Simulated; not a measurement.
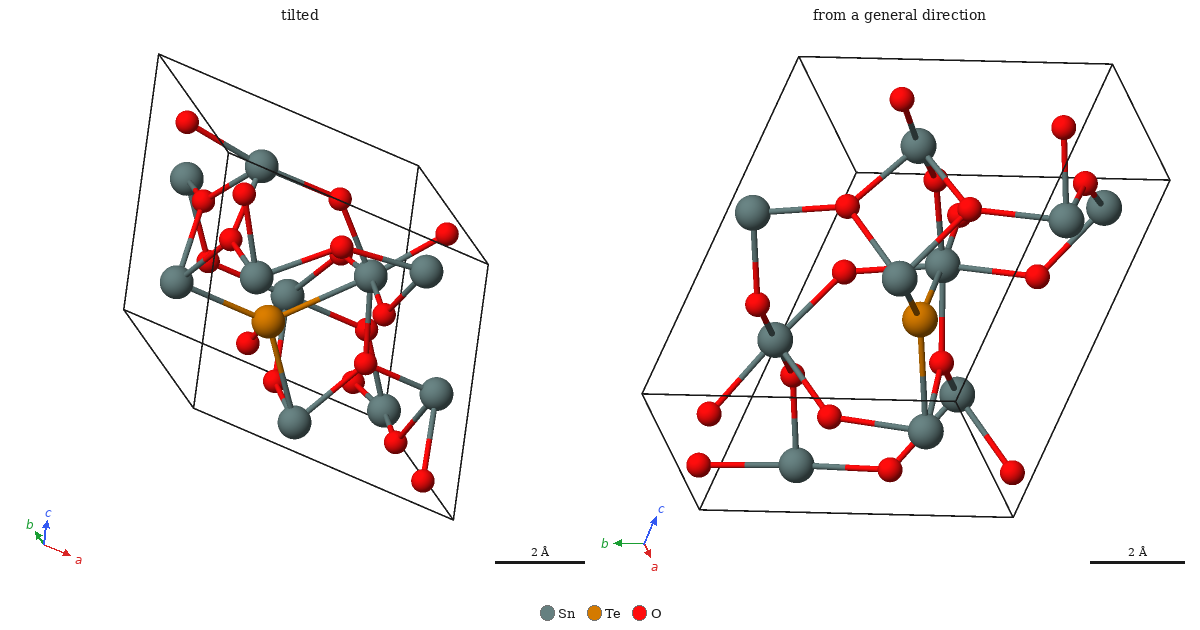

Drawn in the ball-and-stick manner and seen slightly off an axis and from a general direction. Atoms at the boundary of the supercell (the box) are drawn once for each face, edge or corner they touch. The host is SnO$_{2}$, in a cell of 24 sites, and the cell is neutral.

**What imperfection does the supercell contain?**

Tellurium on an oxygen site (a substitutional impurity). It is bonded to three Sn at about 2.4 to 2.5 Å. Some metal-metal contacts may not be counted.

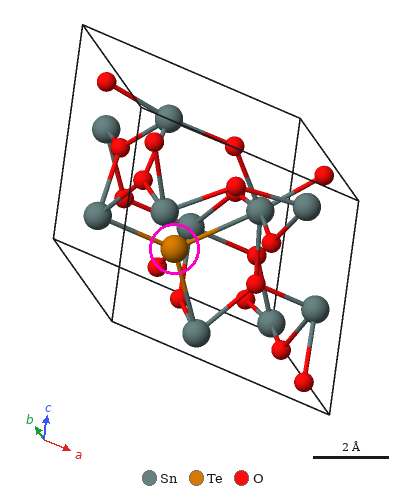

The same cell with a ring at the defect's site.

The atoms were relaxed in the host's cell with DFT PBE, scalar-relativistic, plane waves, PAW.

The PBE relaxation behind this (24 atoms in its input) took 65 s on 8 threads of Arm Neoverse V2, with a peak memory of 1.7 GiB. The machine was shared, so the time is rough. The program was a development build.
